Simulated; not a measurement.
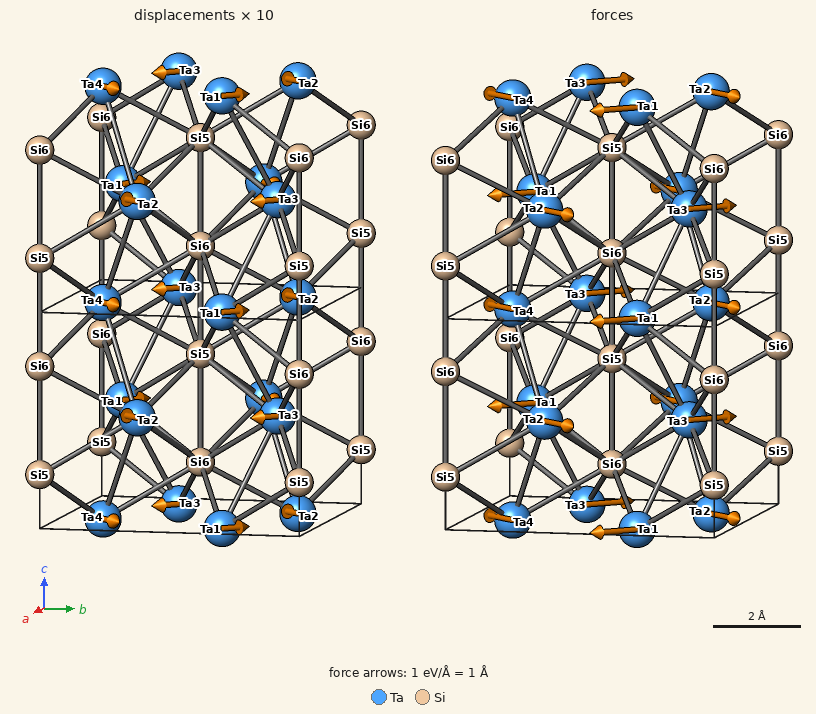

Left: solid Ta$_{2}$Si (set up in I4/mcm) in its unrelaxed database cell, with orange arrows for the displacements applied to it (without the part that the change of the cell carries along). Right: the displaced structure with the computed forces. Besides, the cell is strained by −2.4 % along c and +3.6 % across it (volume +4.6 %). Style: ball-and-stick. Shown: the conventional cell (2 times the calculation's cell), repeated 1 × 1 × 2 with one cell outlined, from a free direction. Lengths and directions refer to the drawn axes.

Computed with an electronic-structure code, DFT PBE, scalar-relativistic, plane waves, PAW. (plane-wave cutoff 420 eV; k-point mesh 10 × 10 × 10; occupations gaussian; smearing width 0.1 eV; no spin polarisation)

**Describe the distortion and the response.**

The Ta atoms are displaced by 0.08 Å relative to the cell: Ta3 0.08 Å along [1 −1 0]. No relaxation follows. The energy rises by 72.4 meV per atom. Pressure: 2.8 GPa before, −4.1 GPa after. The principal stresses (compression positive) are 5.7 GPa along c and −9.0 GPa across it. The largest forces, 1.3 eV/Å, act on Ta1, Ta2, Ta3 and Ta4; on Ta1 it points along [1 −1 0]. The forces point straight back along the displacements (cosine −1.00). It is metallic before and after. Some distances before and after: Ta–Ta 2.857 → 3.111 Å, Ta–Ta 2.941 → 2.837 Å, Si–Si 2.524 → 2.462 Å, Si–Ta 2.632 → 2.669 Å. The space group stays I4/mcm (No. 140).

Time and hardware: of two timed runs behind this (PBE single point; inputs of 6 atoms), the shorter needed 19 s of wall time and the longer 41 s, on one thread of AMD EPYC 7571 (where recorded). Launch command of the longer: `dft run input.yaml --threads 1 --pin off --max-ram 2560MiB --backend cpu --events-out ev --progress --plain --runs-dir out`. Some hosts were shared, and the program was a development build.
